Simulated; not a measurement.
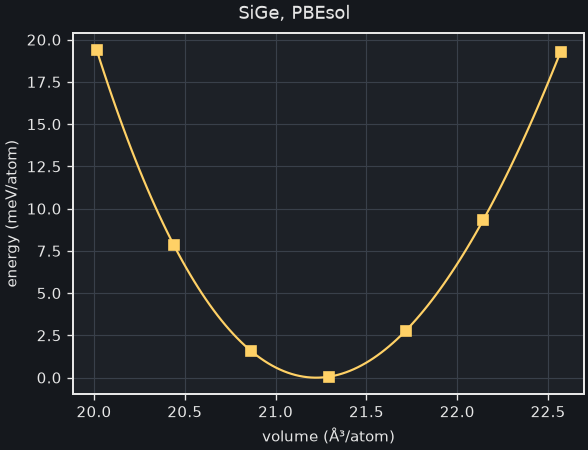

Energy against volume for SiGe, space group P6_3mc (No. 186).

A third-order Birch–Murnaghan fit gives V0 = 21.22 Å³/atom, B0 = 81.1 GPa and B′ = 4.5. The energy is 19.42 meV/atom at volume 20.01 Å³/atom and 19.30 meV/atom at 22.57 Å³/atom; the lowest computed point is at volume 21.29 Å³/atom (0.05 meV/atom).

Method: plane-wave DFT, no spin polarisation; energies at scaled volumes of the given cell, shape and fractions fixed, counted from the fit's minimum, third-order Birch-Murnaghan fit. Level: PBEsol.

k mesh 8×8×4; occupations Fermi–Dirac; smearing width 0.05 eV; potentials built-in PAW; wave cutoff 420 eV; density cutoff 1680 eV.

Structure:
```cif
data_structure
_symmetry_space_group_name_H-M 'P 1'
_symmetry_Int_Tables_number 1
_cell_length_a 3.9045
_cell_length_b 3.9045
_cell_length_c 6.4508
_cell_angle_alpha 90.000
_cell_angle_beta 90.000
_cell_angle_gamma 120.000
_cell_volume 85.17
loop_
_atom_site_label
_atom_site_type_symbol
_atom_site_fract_x
_atom_site_fract_y
_atom_site_fract_z
_atom_site_occupancy
Ge1 Ge 0.33333 0.66667 0.00039 1
Ge2 Ge 0.66667 0.33333 0.50039 1
Si1 Si 0.33333 0.66667 0.37461 1
Si2 Si 0.66667 0.33333 0.87461 1
```

Keep in mind: the atomic fractions, and in a volume scan the shape, are frozen while scaling, which makes layered, chain and framework solids too stiff.

A run of the PBEsol equation of state behind this (4 atoms in its input) took 24 s on one thread of Intel Xeon at 2.3 GHz. The host was shared, so the time is rough. The program was a development build.
